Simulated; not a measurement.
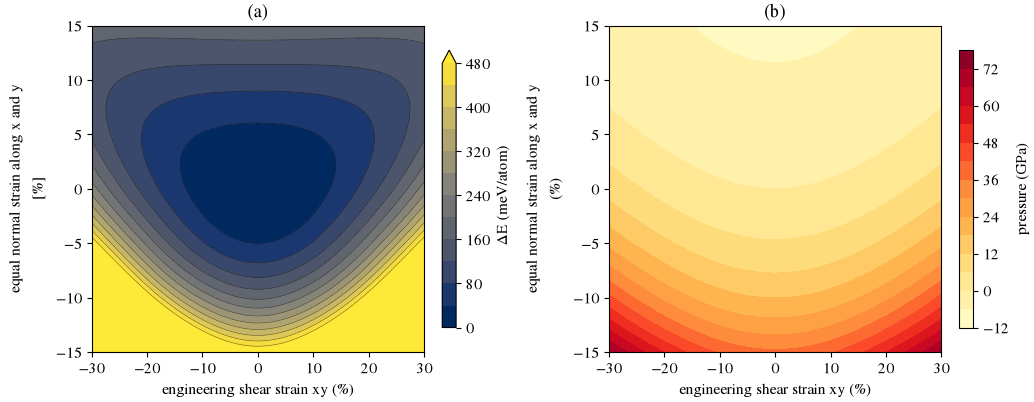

CaC₂ (I4/mmm, No. 139; 3 atoms in the cell). The energy is mapped over two homogeneous strains (x along [1 0 0], y along [0 1 0], z along [0 0 1] of the conventional cell). The first coordinate is: engineering shear strain xy; the second: equal normal strain along x and y. Nothing is relaxed (fractional coordinates fixed). The grid has 7 × 7 points; 28 points were computed and 21 follow by symmetry. Points are written as (first, second). All energies are given in meV/atom relative to the lowest grid point. The band gap closes in part of the range. Theory: DFT r2SCAN, scalar-relativistic, plane waves, PAW. Settings: cutoff 520 eV, k-mesh 10×10×10, gaussian smearing 0.05 eV, no spin polarisation.

Panel (a) is the energy and panel (b) the computed pressure on the same grid.

The picture shows filled contours, one colour for all values above the top of the scale. Between grid points the surface is interpolated.

**How does the pressure vary over the map, and what is it at the lowest grid point?**

It runs from −7 GPa at (0 %, 15 %) to 73 GPa at (−30 %, −15 %). At the lowest grid point, (0 %, 0 %), it is 0 GPa.

The run behind this (3 atoms in its input) took 7.6 min (wall time) on one thread of Arm Neoverse V1. Launch command: `dft run input.yaml --threads 1 --pin off --max-ram 2048MiB --backend cpu --events-out ev --progress --plain --runs-dir out`. The host was shared with other jobs. The program was a development build.
